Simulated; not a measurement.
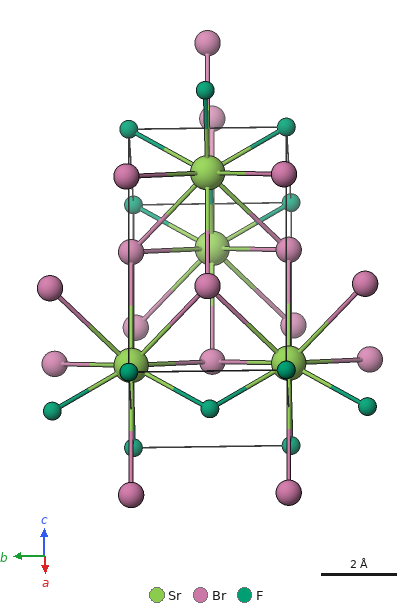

This is crystalline SrBrF (built on the database structure type) at its r2SCAN-relaxed geometry. Style: ball-and-stick. Shown: the cell of the calculation, from a free direction.

The calculation used DFT, HSE06, plane waves, PAW. Settings: plane-wave cutoff 420 eV; k-point mesh 4 × 4 × 2; occupations fixed; no spin polarisation.

Now this is done to it. The cell is strained by 0.0 % along c and +5.1 % across it (volume +10.5 %). The atoms were relaxed with r2SCAN under that strain, and this is a single point on that geometry.

Question: What does the calculation give for the changed structure?

Answer: Energy change: +28.4 meV per atom. The pressure goes from 0.5 to −3.1 GPa. The principal stresses (compression positive) are −1.9 GPa along c and −3.8 GPa across it. The largest forces, 0.036 eV/Å, act on 2 Br atoms of the calculation's cell. Near-neighbour distances before and after: Br–Sr 3.227 → 3.370 Å, Br–Sr 3.455 → 3.585 Å, Br–Sr 3.952 → 3.821 Å, F–Sr 2.509 → 2.567 Å. The space group stays P4/nmm (No. 129).

Drawn alike, the variant:

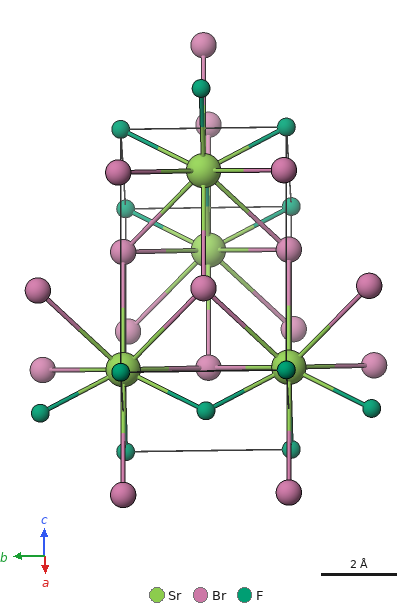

Cost: of two timed runs behind this (HSE06 single point; inputs of 6 atoms), the shorter took 37 s of wall time and the longer 42 s, on 4 threads of Arm Neoverse V1. Launch command: `dft run input.yaml --threads 4 --pin off --max-ram 4608MiB --backend cpu --events-out ev --progress --plain --runs-dir out`. The hosts were shared with other jobs. The program was a development build.
